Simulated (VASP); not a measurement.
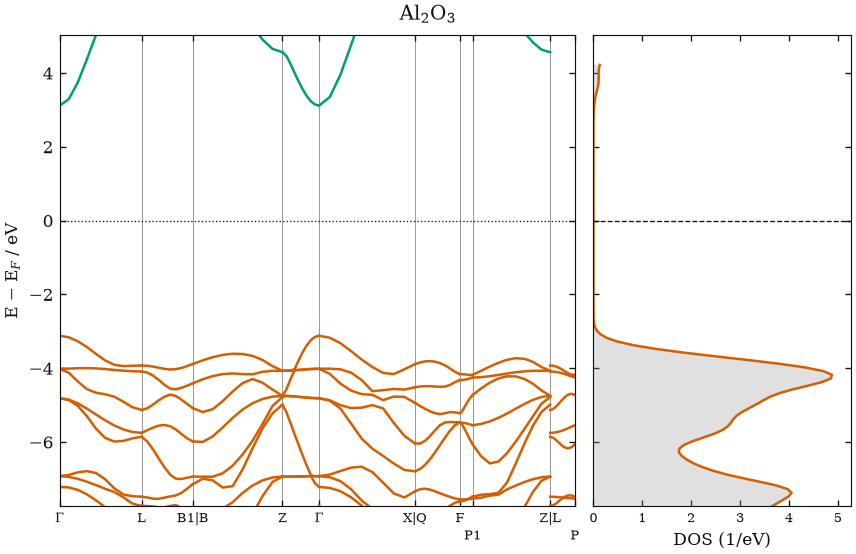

Band structure and density of states. Energies are counted from the Fermi level, put mid-gap where there is a gap. The DOS curve is built from the levels of the k mesh with Gaussians 0.55 eV wide, which also blur the band edges; ripples of that width can come from the mesh.

### What lattice type does the k path imply?

A rhombohedral lattice: the path Γ–L–B1|B–Z–Γ–X|Q–F–P1–Z|L–P runs through the special points of its Brillouin zone.

System: Al₂O₃, space group R3m, 5 atoms in the primitive cell.

```
Al O
1.0
     1.50084    0.86651    5.76671
    -1.50084    0.86651    5.76671
     0.00000   -1.73302    5.76671
Al O
2 3
Direct
  0.30674 0.30674 0.30674
  0.80706 0.80706 0.80706
  0.19349 0.19349 0.19349
  0.41788 0.41788 0.41788
  0.97183 0.97183 0.97183
```

VASP; TB-mBJ, VASP PAW PBE potentials, release 64 (Al, O), no spin polarisation, no spin-orbit coupling, 10×10×10 k mesh, 520 eV cutoff, Gaussian smearing of 0.02 eV.

### Metal, semiconductor or insulator, and what is the gap?

An insulator. The gap along this path is 6.24 eV and direct: both edges lie at Γ.

### How many bands meet at the valence-band top?

The top valence level at Γ is a single band, not degenerate (spin aside).

### What are the direct gaps at Z and Γ?

The direct gaps are 8.63 eV at Z and 6.24 eV at Γ.

The PAW data sets were made with another functional. This is a model potential built to give gaps, with no total energy. The usual form of Al2O3 is corundum. In reduced coordinates of the cell that was run, L is (0.5, 0, 0), B1 is (0.5, 0.182, −0.182), B is (0.818, 0.5, 0.182), Z is (0.5, 0.5, 0.5), X is (0.341, 0, −0.341), Q is (0.659, 0.341, 0), F is (0.5, 0.5, 0), P1 is (0.659, 0.659, 0.182) and P is (0.818, 0.341, 0.341).

The TB-mBJ band structure behind this (5 atoms in its input) needed 21 min of wall time on 2 MPI ranks of Intel Xeon Platinum 8488C (Sapphire Rapids). Command: `mpirun -np 2 vasp_std > vasp.out`. The host was shared with other jobs.
